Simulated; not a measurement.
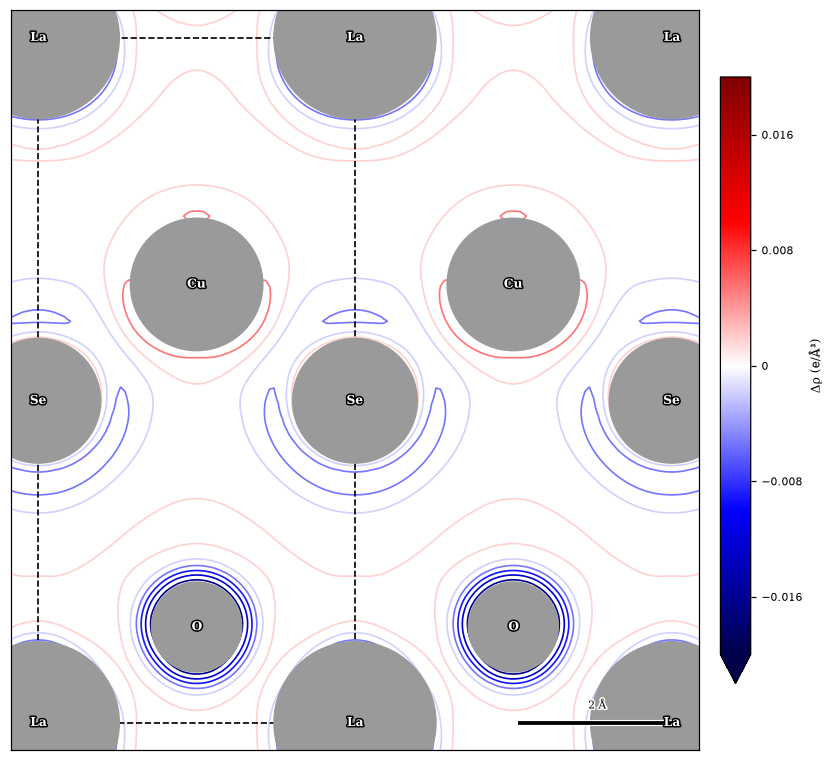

LaCuSeO: difference of two self-consistent densities at the same geometry, ρ(LDA+U) − ρ(PBE+U), on the (100) plane of the conventional cell. Grey discs cover the cores, where the PAW densities can't be compared. Cores are masked to 1.0 Å (La), 0.9 Å (Cu), 0.8 Å (Se) and 0.6 Å (O).

Space group P4/nmm; spin-polarised. Effective Hubbard U: 4.0 eV on Cu d.

Both runs: unnamed code, scalar-relativistic, plane waves and PAW, same cutoff, k-points and PAW files (made with PBE).

> What differs between the two levels of theory?

Against PBE+U, and outside the masked cores, the largest gain lies at the edge of the masked core of Cu, and the largest loss lies at the edge of the masked core of O.
- Bader charges are La +1.97, Cu +0.26, Se −0.94 and O −1.30 e with PBE+U and La +1.94, Cu +0.22, Se −0.87 and O −1.29 e with LDA+U.
- At this volume the pressure is 2 GPa with PBE+U and −6 GPa with LDA+U.
- The gap on the mesh is 1.90 eV with PBE+U and 1.81 eV with LDA+U.

Run times: of two timed runs behind this (inputs of 8 atoms), the shorter took 83 s of wall time and the longer 2 min, on 2 threads of Arm Neoverse N1. The hosts were shared, so the times are rough. The program was a development build.
